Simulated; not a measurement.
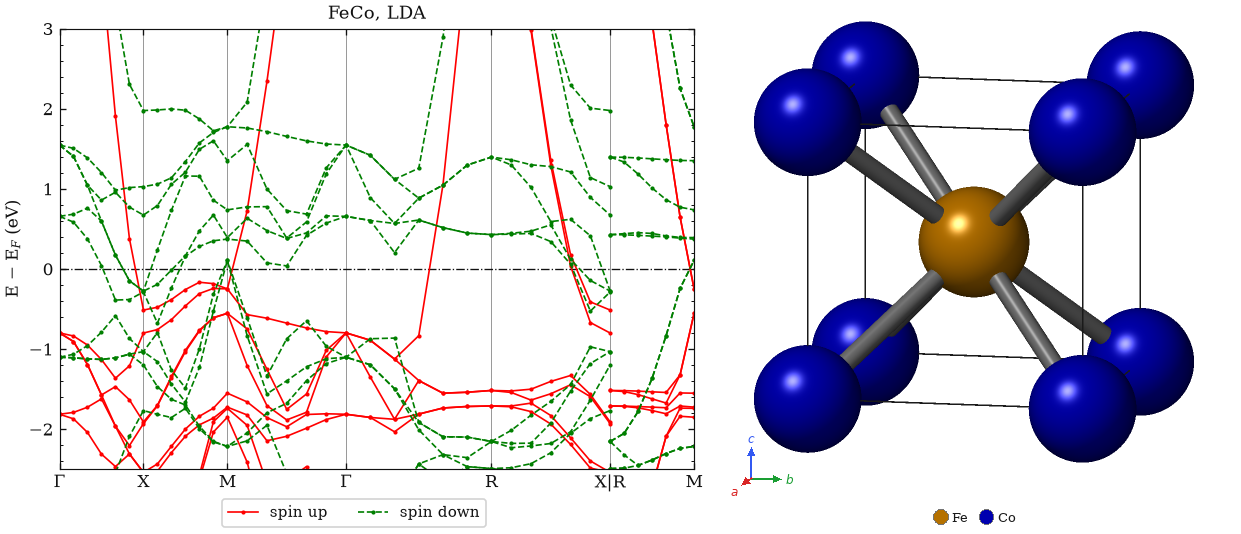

Band structure, beside the structure. Energies are counted from the Fermi level. The path has few k points, so lines between them are rough.

Calculation on FeCo, space group Pm-3m, 2 atoms in the cell, FeCo type.

DFT LDA, scalar-relativistic, plane waves, PAW, spin-polarised, 10×10×10 k mesh, 420 eV cutoff, Gaussian smearing of 0.05 eV.

**Is there a gap at the Fermi level?**

A metal: bands cross the Fermi level along this path.

**Which levels at M lie nearest to the Fermi level?**

At M the nearest levels lie 0.25 eV below and 0.11 eV above the Fermi level.

The cell is at −19 GPa in this functional.

Timing: the LDA single point behind this needed 25 s (wall time) on 4 threads of Intel Xeon Platinum 8488C (Sapphire Rapids). Shared host; development build.
